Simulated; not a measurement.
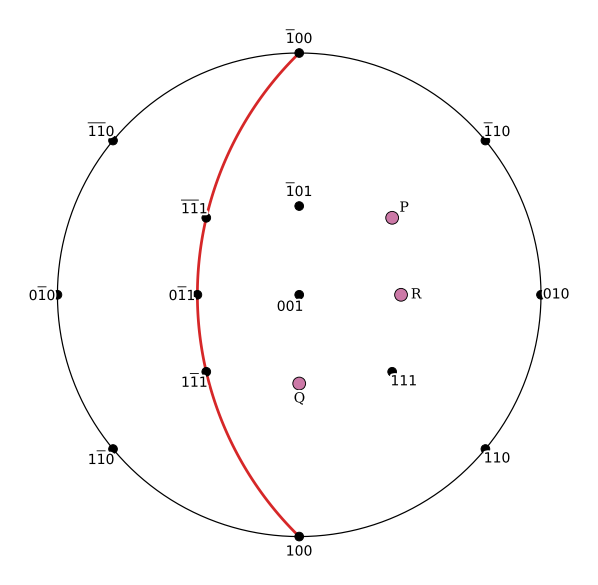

Crystal: HCl, the geometry relaxed with DFT LDA, scalar-relativistic, plane waves, PAW. Stereographic projection of plane normals (upper hemisphere) centred on (0 0 1). Geometry calculated from the standardised cell; symmetry tolerance 0.002 Å.

a = 5.625 Å, b = 4.660 Å, c = 4.772 Å, α = 90.00°, β = 90.00°, γ = 90.00°.

### Index the poles marked P, Q, R.

P is (−1 1 1), 53.1° from the centre; Q is (1 0 1), 40.3° from the centre; R is (0 1 1), 45.7° from the centre.

### Which zone does the coloured great circle trace?

The zone [0 1 1]: its poles satisfy k + l = 0.

### What is the angle between the normals of (−1 0 0) and (0 −1 0), and what are their d_hkl = 1/|g|?

90.0°; d = 5.625 Å and 4.660 Å.

Cost: the LDA cell relaxation behind this (4 atoms in its input) needed 34 s (wall time) on one thread of Arm Neoverse V1. The host was shared with other jobs. The program was a development build.
